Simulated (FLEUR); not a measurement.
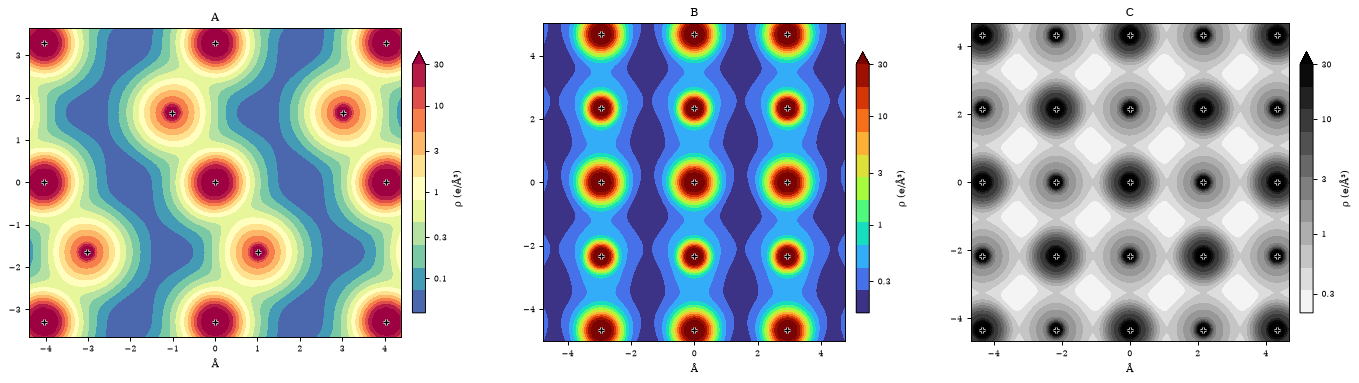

The total electron density of 3 systems, each on a plane through atoms (crosses mark nuclei in the plane).

All numbers below come from Kohn-Sham DFT of a periodic cell, PBE, all-electron in FLEUR MaX-R8.1 (later development tree).

System 1: CuO, the (101̄) plane of the conventional cell. Space group C2/c; a cell that goes back to a database of computed crystals (as listed there, or changed since), not necessarily the ambient phase.

System 2: SiNi, the (010) plane of the conventional cell. Space group Pmmn; a cell that goes back to a database of computed crystals (as listed there, or changed since), not necessarily the ambient phase; spin-polarised.

```cif
data_structure
_symmetry_space_group_name_H-M 'P 1'
_symmetry_Int_Tables_number 1
_cell_length_a 2.9428
_cell_length_b 3.2803
_cell_length_c 4.6774
_cell_angle_alpha 90.000
_cell_angle_beta 90.000
_cell_angle_gamma 90.000
_cell_volume 45.15
loop_
_atom_site_label
_atom_site_type_symbol
_atom_site_fract_x
_atom_site_fract_y
_atom_site_fract_z
_atom_site_occupancy
Ni1 Ni 0.50000 0.50000 0.34250 1
Ni2 Ni 0.00000 0.00000 0.65750 1
Si1 Si 0.50000 0.50000 0.84314 1
Si2 Si 0.00000 0.00000 0.15686 1
```

System 3: TiC, the (010) plane of the conventional cell. Space group Fm-3m; a cell that goes back to a database of computed crystals (as listed there, or changed since), not necessarily the ambient phase.

```xyz
8
Lattice="4.3314 0.0000 0.0000 0.0000 4.3314 0.0000 0.0000 0.0000 4.3314" Properties=species:S:1:pos:R:3 pbc="T T T"
Ti    0.0000    0.0000    0.0000
Ti    2.1657    2.1657    0.0000
Ti    2.1657    0.0000    2.1657
Ti    0.0000    2.1657    2.1657
C     2.1657    0.0000    0.0000
C     0.0000    2.1657    0.0000
C     0.0000    0.0000    2.1657
C     2.1657    2.1657    2.1657
```

Which map belongs to which system?

Answer. Panel A is system 1, CuO: the plane holds Cu and O. Cu–O (1.94 Å): ρ at the midpoint is about 0.66 e/Å³. Panel B is system 2, SiNi: the plane holds Ni and Si. Si–Ni (2.34 Å): the density is about 0.43 e/Å³ at the midpoint. Panel C is system 3, TiC: the plane holds Ti and C. Ti–C (2.17 Å): ρ is about 0.51 e/Å³ halfway.

Wall-clock times: PBE band structure (2 atoms), 18 s on one thread of Intel Xeon 6975P-C (Granite Rapids); PBE single point (2 runs, 4 atoms), 3.9 to 19 min each on one thread of Arm Neoverse V2. Launch command of the longest: `inpgen -f crystal.txt -profile fastHighL; fleur_MPI`. Each time covers all that its run computed. The hosts were shared, so the times are rough.
